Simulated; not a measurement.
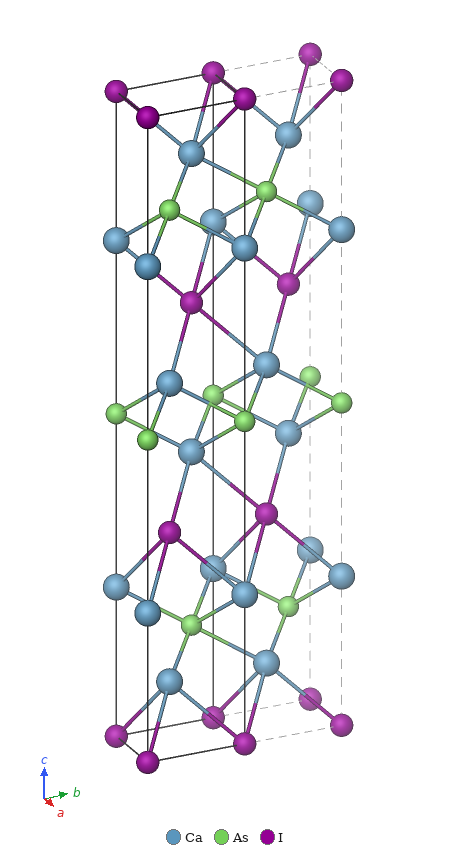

The crystal in a ball-and-stick representation, seen slightly off an axis. The conventional unit cell (solid box) is repeated to 1×2×1 cells.

Ca₂AsI, space group R-3m (No. 166), a = 4.40 Å, b = 4.40 Å, c = 21.62 Å, α = 90.00°, β = 90.00°, γ = 120.00°.

Calculation details: unnamed code, DFT r2SCAN, scalar-relativistic, plane waves, PAW; a 500 eV plane-wave basis, k-points about 0.28 Å⁻¹ apart, Gaussian smearing of 0.05 eV, no spin polarisation.

Question: Metal or not?

Answer: A semiconductor at this level, with a gap of 1.90 eV on the k-mesh (the true edges may lie between mesh points, so the gap can be somewhat smaller).

Question: State the hydrostatic pressure.

Answer: The computed pressure is 1.0 GPa (compressed: it would expand). The stress isn't hydrostatic: its largest component is 1.9 GPa in size.

It derives from a structure as deposited in the Crystallography Open Database. The cell was then strained or its atoms displaced on purpose. It went into a calculation with the program.

The r2SCAN single point behind this (4 atoms in its input) took 22 s (wall time) on one thread of Arm Neoverse V1, with a peak memory of 0.78 GiB. Command: `dft run input.yaml --threads 1 --pin off --max-ram 2560MiB --backend cpu --events-out ev --progress --plain --runs-dir out`. The host was shared with other jobs. The program was a development build.
